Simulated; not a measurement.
# TiAl3 (Pmm2): notebook

One crystal, TiAl3, is run at these levels: LDA, PBEsol, r2SCAN; tasks: band structure.

All numbers are computed with an electronic-structure code; they aren't measurements. Logs are shortened: lines on timing, memory, paths and dates and some standing lists are left out, and cuts for length are marked.

## (1) The crystal as given

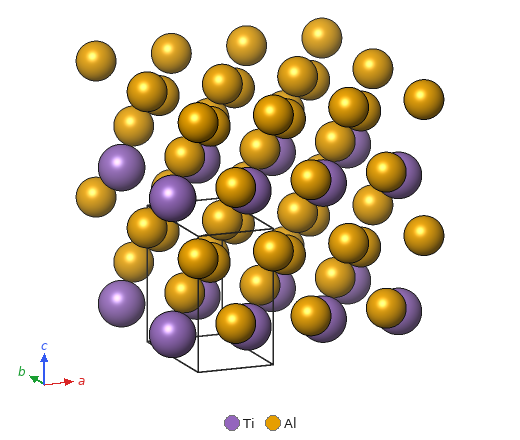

The structure, seen slightly off an axis (titanium purple, aluminium amber).

The cell comes from a database or a generator and needn't be the stable form of this composition.

## (2) Band structure, LDA

File input.yaml:

```yaml
crystal:
  lattice:
    - [2.839677, 0.0, 0.0]
    - [0.0, 4.681264, 0.0]
    - [0.0, 0.0, 4.900742]
  atoms:
    - { symbol: Ti, position: [0.0, 0.5, 0.165916] }
    - { symbol: Al, position: [0.0, 0.0, 0.8359] }
    - { symbol: Al, position: [0.5, 0.0, 0.330912] }
    - { symbol: Al, position: [0.5, 0.5, 0.667271] }
hamiltonian:
  xc: lda
  pseudopotentials: { kind: paw }
kpoints:
  mp_grid: { grid: [5, 3, 3] }
  band_path:
    path:
      - [[0.0, 0.0, 0.0], [0.5, 0.0, 0.0], [0.5, 0.5, 0.0], [0.0, 0.5, 0.0], [0.0, 0.0, 0.0], [0.0, 0.0, 0.5], [0.5, 0.0, 0.5], [0.5, 0.5, 0.5], [0.0, 0.5, 0.5], [0.0, 0.0, 0.5]]
      - [[0.0, 0.5, 0.0], [0.0, 0.5, 0.5]]
      - [[0.5, 0.0, 0.5], [0.5, 0.0, 0.0]]
      - [[0.5, 0.5, 0.0], [0.5, 0.5, 0.5]]
    npoints: 14
scf:
  occupations: { method: fermi_dirac, width: 0.05 }
  n_extra_bands: 10
output:
  forces: true
  stress: true
  eigenvalues: true
  fatbands: true
```

Potentials or basis: built-in PAW.

Run with:

```bash
> dft run input.yaml --threads 2 --pin off --max-ram 5632MiB --backend cpu --events-out ev --progress --plain --runs-dir out
```

Output:

```text
Warning: RAYON_NUM_THREADS=2 ignored (pool sized by the plan → 2); use --threads N
scf.n_extra_bands = 10 over 11 filled bands (N_el = 21.0): the run solves 21 bands
Engine: dft, aarch64-unknown-linux-gnu
Pseudopotentials: kind: paw
Pseudopotential: Ti, paw, valence charge 12, recommended cutoff 420 eV (normal), Ti.paw
Pseudopotential: Al, paw, valence charge 3, recommended cutoff 420 eV (normal), Al.paw
Functional definition: SPW92
  exchange = slater_x
  correlation = pw_c
Crystal: 4 atoms, lattice volume = 65.147 Å³
Basis set: ecut = 420 eV, 1279 PW (Γ)
Bands: 21, of which v1, the nominal top of the filled ones, is band 11 counted from 1 (10 counted from 0)
Symmetry: 4 space group operations
Space group: Pmm2 (ITA 25), of the structure as read, at distance tolerance 4.0e-5 Å
k-points: 12 of 45 (time reversal used)
Non-local potential: Ti, projectors of the file, l = 0: 3, l = 1: 2, l = 2: 3, l = 3: 1
Non-local potential: Al, projectors of the file, l = 0: 2, l = 1: 2, l = 2: 1
PAW form: soft (Blöchl's): semilocal exchange-correlation on the pseudo side does not see the compensation charge
PAW frozen core: Ti, regenerated for the run's functional, and the local potential with it (the file was generated under x = pbe(κ = 0.804, μ = 0.2195149727645171), c = pbe(β = 0.06672455060314922))
PAW frozen core: Al, regenerated for the run's functional, and the local potential with it (the file was generated under x = pbe(κ = 0.804, μ = 0.2195149727645171), c = pbe(β = 0.06672455060314922))
PAW one-centre angular grid: Ti, 590 points (default); XC on 64 Gauss nodes
PAW one-centre angular grid: Al, 110 points (default); XC on 64 Gauss nodes
Initial density: superposition of atomic densities (neutral atoms: chi_scale 0, normalization atom), corrected by the library's trained network
Initial wavefunctions: pseudopotential atomic-orbital guess
Functional: x = slater, c = lda
SCF iter   1: F=—  HF=-3989.945583 eV  |F-HF|=—  |Δ(HF+E_count)|=         —  Δρ=6.20e-3  dr2=4.87e-2  ethr=1.77e-3  ⟨swp⟩=5.8  Hψ=1385  notcnv=0  defer=3
preconditioner: auto → none  [insulator: Δε(μ)=0.182 eV  Ē_g=7.673 eV  σ=0.050 eV  W_gap=0.69  n_scr=10 (ndim 8)  ℏωp=16.6 eV  f_vac=0.000  D(μ)=1.81/eV (n_scr^D=10)  ε∞_Penn≈5.7]
SCF iter   2: F=—  HF=-3989.938439 eV  |F-HF|=—  |Δ(HF+E_count)|=   7.14e-3  Δρ=2.70e-3  dr2=5.12e-3  ethr=2.32e-4  ⟨swp⟩=2.0  Hψ=419  notcnv=0  defer=26
SCF iter   3: F=—  HF=-3989.937686 eV  |F-HF|=—  |Δ(HF+E_count)|=   7.53e-4  Δρ=8.83e-4  dr2=9.60e-4  ethr=2.44e-5  ⟨swp⟩=1.8  Hψ=254  notcnv=0  defer=26
SCF iter   4: F=—  HF=-3989.937538 eV  |F-HF|=—  |Δ(HF+E_count)|=   1.48e-4  Δρ=2.20e-4  dr2=9.13e-5  ethr=4.57e-6  ⟨swp⟩=2.2  Hψ=255  notcnv=0  defer=26
SCF iter   5: F=—  HF=-3989.937523 eV  |F-HF|=—  |Δ(HF+E_count)|=   1.51e-5  Δρ=8.37e-5  dr2=4.87e-6  ethr=4.35e-7  ⟨swp⟩=2.2  Hψ=262  notcnv=0  defer=26
SCF iter   6: F=—  HF=-3989.937522 eV  |F-HF|=—  |Δ(HF+E_count)|=   5.99e-7  Δρ=1.38e-5  dr2=1.70e-7  ethr=2.32e-8  ⟨swp⟩=2.2  Hψ=272  notcnv=0  defer=26
SCF iter   7: F=-3989.937522 eV  HF=-3989.937522 eV  |F-HF|=1.33e-8  |Δ(HF+E_count)|=   2.10e-8  Δρ=3.64e-6  dr2=1.82e-8  ethr=4.76e-10  ⟨swp⟩=8.3  Hψ=1125  notcnv=0
SCF 1 converged in 7 iterations: F = -3989.937522 eV  dr2 = 1.82e-8
NSCF: frozen V_eff on 172 k-points
SCF converged after 7 iterations
Free energy (F): -3989.937522 eV
Harris-Foulkes:  -3989.937522 eV  (|F-HF|=1.33e-8)
Internal energy: -3989.921325 eV  (E = F + TS)
E sigma→0 (E₀):  -3989.929423 eV
Entropy (-TS):   -0.016197 eV (-4.049 meV/atom)
Fermi energy:    9.127634 eV
--- Per-component energies (eV) ---
  E_band       = -159.152684
  E_kinetic    = 341.925207
  E_local      = -1298.036734  (includes V_loc(G=0)·N_el)
  E_nonlocal   = 45.769986
  E_hartree    = 572.782823
  E_xc         = -215.069356
  E_vxc        = -210.040174  (∫ρ·V_xc dr)
  E_paw        = -2329.367092  (= ΣΔE_a)
  E_vpaw       = -184.337831  (= ΣTr[D̂ρ^β])
  E_aug_tail   = 0.000089  (compensation charges beyond the density's cutoff)
  E_ewald      = -1108.419348
  E_core_change = 0.493100  (= ΣΔE_core)
  E_smearing   = -0.016197  (= −TS)
  E_closure    = -0.000000  (closes the sum)
  Σ components = -3989.937522   (vs F -3989.937522, Δ=0.00e0)
--- Forces (eV/Å), atoms counted from 1 ---
  atom   1  Ti     0.00000000     0.00000000    -0.06565441
  atom   2  Al     0.00000000     0.00000000     0.21626727
  atom   3  Al     0.00000000     0.00000000    -0.20293890
  atom   4  Al     0.00000000     0.00000000     0.05231166
  max |Σ_I F_I| component: 1.44e-5 eV/Å
--- Stress (GPa, compression-positive) ---
       -5.763749       0.000000       0.000000
        0.000000      -4.594440       0.000000
        0.000000       0.000000      -4.927412
  P = ⅓ Tr σ = -5.0952 GPa (-50.952 kbar)
--- Band table (eV; the first three rows and the last of 12) ---
  k-point 0: bands = ["-46.7743", "-23.4026", "-23.3981", "-23.0672", "-0.9823", "4.0667", "5.3144", "5.6857", "6.4689", "8.3642", "8.7347", "11.4238", "11.4963", "11.8137", "11.9423", "12.1810", "15.1288", "15.4809", "15.9098", "18.2912", "20.4391"]
  k-point 1: bands = ["-46.7742", "-23.4044", "-23.3981", "-23.0672", "-0.3407", "1.9078", "5.7437", "6.0957", "7.8604", "8.1907", "8.6043", "11.3403", "11.3404", "11.4874", "11.5057", "12.9200", "16.0431", "16.6453", "17.1359", "17.3859", "18.6705"]
  k-point 2: bands = ["-46.7742", "-23.4023", "-23.4009", "-23.0671", "-0.2722", "2.1339", "5.5024", "5.5949", "7.5759", "8.0864", "8.8546", "11.3749", "11.4322", "11.5794", "11.7859", "12.8162", "16.6814", "16.7070", "17.3257", "18.2333", "18.8981"]
  k-point 11: bands = ["-46.7235", "-23.4766", "-23.3533", "-23.3509", "3.0901", "4.8049", "5.6119", "6.3056", "7.4369", "7.8127", "8.6565", "9.9403", "10.2003", "11.2270", "11.5896", "12.1160", "13.6724", "14.4621", "15.4535", "16.4329", "17.0901"]
```

It took 15 s on 2 threads of Arm Neoverse N1, shared host; peak memory 0.36 GiB.

Results:

| Quantity | Value |
| --- | --- |
| Free energy | -3989.9375 eV |
| Pressure | -5.1 GPa |
| Largest force | 0.216 eV/Å |
| Band gap on the k mesh | none (metal or under the smearing width) |

Forces on the atoms (eV/Å):
```
Ti   0.000  0.000 -0.066
Al   0.000  0.000  0.216
Al   0.000  0.000 -0.203
Al   0.000  0.000  0.052
```

Levels at the corners of the path, in eV from the Fermi level:
```
point  band 8  band 9  band 10  band 11  band 12  band 13  band 14  band 15
    Γ   -3.44   -2.66    -0.76    -0.39     2.30     2.37     2.69     2.81
    X   -1.92   -1.73     0.33     0.59     0.75     1.40     1.49     2.15
    S   -3.32   -1.67    -0.50    -0.33     0.79     1.13     1.30     3.43
    Y   -3.12   -1.98    -1.44    -0.14     2.21     2.31     2.63     3.08
    Γ   -3.44   -2.66    -0.76    -0.39     2.30     2.37     2.69     2.81
    Z   -2.27   -2.10    -1.00    -0.30     2.19     2.25     2.38     3.22
    U   -3.44   -1.31    -0.18    -0.16     0.58     1.20     1.89     3.25
    R   -3.28   -2.74    -2.73    -0.73    -0.18     1.04     2.03     2.29
    T   -4.73   -0.17    -0.02     0.74     2.22     2.24     3.68     4.93
    Z   -2.27   -2.10    -1.00    -0.30     2.19     2.25     2.38     3.22
    Y   -3.12   -1.98    -1.44    -0.14     2.21     2.31     2.63     3.08
    T   -4.73   -0.17    -0.02     0.74     2.22     2.24     3.68     4.93
    U   -3.44   -1.31    -0.18    -0.16     0.58     1.20     1.89     3.25
    X   -1.92   -1.73     0.33     0.59     0.75     1.40     1.49     2.15
    S   -3.32   -1.67    -0.50    -0.33     0.79     1.13     1.30     3.43
    R   -3.28   -2.74    -2.73    -0.73    -0.18     1.04     2.03     2.29
```

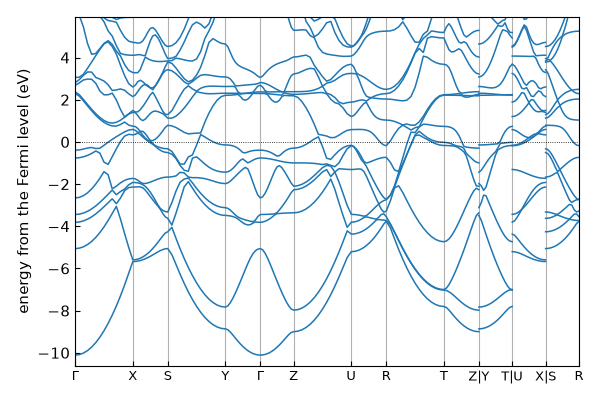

Bands along the path. Deeper bands lie below the picture.

Caveat: the k mesh is coarse (spacing up to 0.45 Å⁻¹), so the values aren't converged.

## (3) Band structure, PBEsol

Changes to input.yaml since step 2:

```diff
@@ -11,3 +11,3 @@
 hamiltonian:
-  xc: lda
+  xc: pbesol
   pseudopotentials: { kind: paw }
@@ -29,2 +29,6 @@
   eigenvalues: true
-  fatbands: true
+  fatbands: false
+  write_density: true
+  write_potential: true
+  elf: true
+  volumetric_format: npy
```

Potentials or basis: built-in PAW.

Run with:

```bash
> dft run input.yaml --threads 2 --pin off --max-ram 5632MiB --backend cpu --events-out ev --progress --plain --runs-dir out
```

It took 9.3 s on 2 threads of Arm Neoverse N1, shared host; peak memory 0.37 GiB.

The run converged. Its results:

* Free energy: -4048.5580 eV
* Pressure: -2.4 GPa
* Largest force: 0.167 eV/Å
* Band gap on the k mesh: none (metal or under the smearing width)

Forces on the atoms (eV/Å):
```
Ti   0.000  0.000 -0.053
Al   0.000  0.000  0.167
Al   0.000  0.000 -0.161
Al   0.000  0.000  0.047
```

Stress tensor (GPa, compression positive):
```
-3.19  0.00  0.00
 0.00 -1.97  0.00
 0.00  0.00 -2.14
```

Levels at the corners of the path, in eV from the Fermi level:
| point | band 9 | band 10 | band 11 | band 12 | band 13 | band 14 |
| --- | --- | --- | --- | --- | --- | --- |
| Γ | -2.67 | -0.76 | -0.38 | 2.34 | 2.41 | 2.70 |
| X | -1.74 | 0.36 | 0.61 | 0.72 | 1.37 | 1.50 |
| S | -1.67 | -0.50 | -0.30 | 0.80 | 1.12 | 1.30 |
| Y | -2.00 | -1.48 | -0.13 | 2.25 | 2.35 | 2.68 |
| Γ | -2.67 | -0.76 | -0.38 | 2.34 | 2.41 | 2.70 |
| Z | -2.11 | -1.05 | -0.28 | 2.23 | 2.29 | 2.43 |
| U | -1.31 | -0.18 | -0.14 | 0.59 | 1.18 | 1.92 |
| R | -2.77 | -2.75 | -0.79 | -0.20 | 1.06 | 2.08 |
| T | -0.16 | -0.01 | 0.76 | 2.26 | 2.28 | 3.68 |
| Z | -2.11 | -1.05 | -0.28 | 2.23 | 2.29 | 2.43 |
| Y | -2.00 | -1.48 | -0.13 | 2.25 | 2.35 | 2.68 |
| T | -0.16 | -0.01 | 0.76 | 2.26 | 2.28 | 3.68 |
| U | -1.31 | -0.18 | -0.14 | 0.59 | 1.18 | 1.92 |
| X | -1.74 | 0.36 | 0.61 | 0.72 | 1.37 | 1.50 |
| S | -1.67 | -0.50 | -0.30 | 0.80 | 1.12 | 1.30 |
| R | -2.77 | -2.75 | -0.79 | -0.20 | 1.06 | 2.08 |

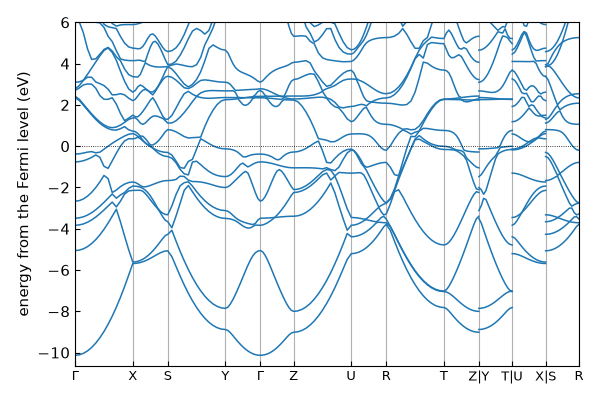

Bands along the path. Deeper bands lie below the picture.

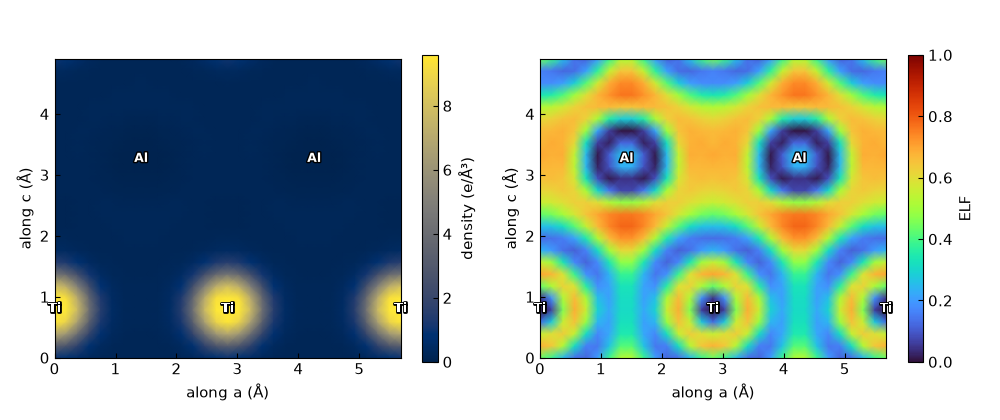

Density (left) and ELF (right) in the ac plane at y = 0.500 (fractional), which holds Ti and Al. Only atoms in the plane are labelled. Both are smooth PAW fields of the valence electrons: close to the nuclei they are not physical.

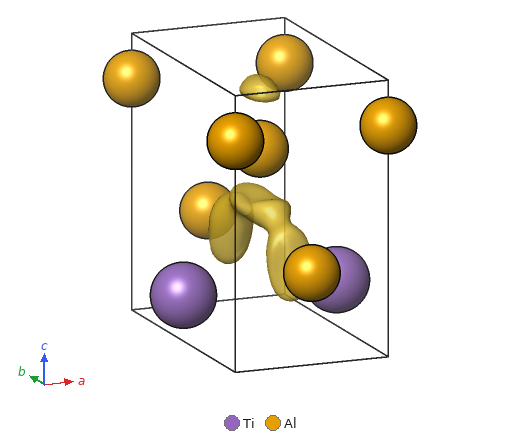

Surface of ELF = 0.72, just under the lower of the main maxima, in one cell; it is cut at the cell's faces.

The highest ELF values outside the cores: 0.78 on the Al–Ti line, 1.1 Å from Al; 0.78 beside Al, off the lines to its neighbours, 1.2 Å from Al; 0.69 on the Al–Al line, 1.4 Å from Al.

Caveat: the k mesh is coarse (spacing up to 0.45 Å⁻¹), so the values aren't converged.

## (4) Band structure, r2SCAN

Changes to input.yaml since step 3:

```diff
@@ -11,3 +11,3 @@
 hamiltonian:
-  xc: pbesol
+  xc: r2scan
   pseudopotentials: { kind: paw }
@@ -30,5 +30 @@
   fatbands: false
-  write_density: true
-  write_potential: true
-  elf: true
-  volumetric_format: npy
```

Run with:

```bash
> dft run input.yaml --threads 2 --pin off --max-ram 5632MiB --backend cpu --events-out ev --progress --plain --runs-dir out
```

Run time: 20 s. Hardware: 2 threads of Arm Neoverse N1, shared host; peak memory 0.48 GiB.

The run converged. Its results:

| Item | Value |
| --- | --- |
| Free energy | -4126.6964 eV |
| Pressure | -2.1 GPa |
| Largest force | 0.104 eV/Å |
| Band gap on the k mesh | none (metal or under the smearing width) |

Forces on the atoms (eV/Å):
```
Ti   0.000  0.000 -0.034
Al   0.000  0.000  0.093
Al   0.000  0.000 -0.104
Al   0.000  0.000  0.044
```

Stress tensor (GPa, compression positive):
```
-3.37  0.00  0.00
 0.00 -1.46  0.00
 0.00  0.00 -1.52
```

Levels at the corners of the path, in eV from the Fermi level:
```tsv
point	band 7	band 8	band 9	band 10	band 11	band 12	band 13	band 14	band 15	band 16
Γ	-4.09	-3.82	-2.78	-0.74	-0.40	2.62	2.69	2.89	2.91	3.34
X	-2.23	-2.06	-1.81	0.45	0.71	0.74	1.42	1.65	2.51	2.83
S	-3.93	-3.49	-1.70	-0.48	-0.20	0.89	1.18	1.41	3.53	4.01
Y	-3.73	-3.24	-2.18	-1.63	-0.13	2.52	2.63	2.96	3.33	4.99
Γ	-4.09	-3.82	-2.78	-0.74	-0.40	2.62	2.69	2.89	2.91	3.34
Z	-3.65	-2.31	-2.17	-1.24	-0.29	2.50	2.51	2.70	3.43	4.41
U	-4.06	-3.69	-1.32	-0.14	-0.04	0.66	1.23	2.15	3.47	3.89
R	-3.65	-3.47	-3.02	-2.88	-0.98	-0.18	1.16	2.34	2.63	2.83
T	-7.44	-5.14	-0.17	0.02	0.92	2.53	2.55	3.93	5.38	5.58
Z	-3.65	-2.31	-2.17	-1.24	-0.29	2.50	2.51	2.70	3.43	4.41
Y	-3.73	-3.24	-2.18	-1.63	-0.13	2.52	2.63	2.96	3.33	4.99
T	-7.44	-5.14	-0.17	0.02	0.92	2.53	2.55	3.93	5.38	5.58
U	-4.06	-3.69	-1.32	-0.14	-0.04	0.66	1.23	2.15	3.47	3.89
X	-2.23	-2.06	-1.81	0.45	0.71	0.74	1.42	1.65	2.51	2.83
S	-3.93	-3.49	-1.70	-0.48	-0.20	0.89	1.18	1.41	3.53	4.01
R	-3.65	-3.47	-3.02	-2.88	-0.98	-0.18	1.16	2.34	2.63	2.83
```

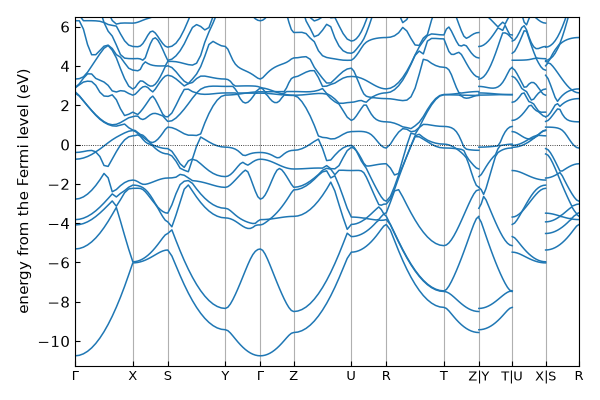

Bands along the path. Deeper bands lie below the picture.

Caveat: the k mesh is coarse (spacing up to 0.45 Å⁻¹), so the values aren't converged.

## (5) Overview

| level | cutoff (eV) | gap on the mesh (eV) | pressure (GPa) | largest force (eV/Å) |
| --- | --- | --- | --- | --- |
| LDA | 420 | none | -5.1 | 0.22 |
| PBEsol | 420 | none | -2.4 | 0.17 |
| r2SCAN | 500 | none | -2.1 | 0.10 |

Alike in all rows: task band structure; potentials or basis built-in PAW; no spin polarisation; cell as given; k mesh 5 × 3 × 3; smearing fermi-dirac 0.05 eV; the mesh is coarse, so values aren't converged.

Caveats: all runs use coarse meshes.

Total energies depend on the potentials used, so only differences within one code and one set of settings carry meaning.
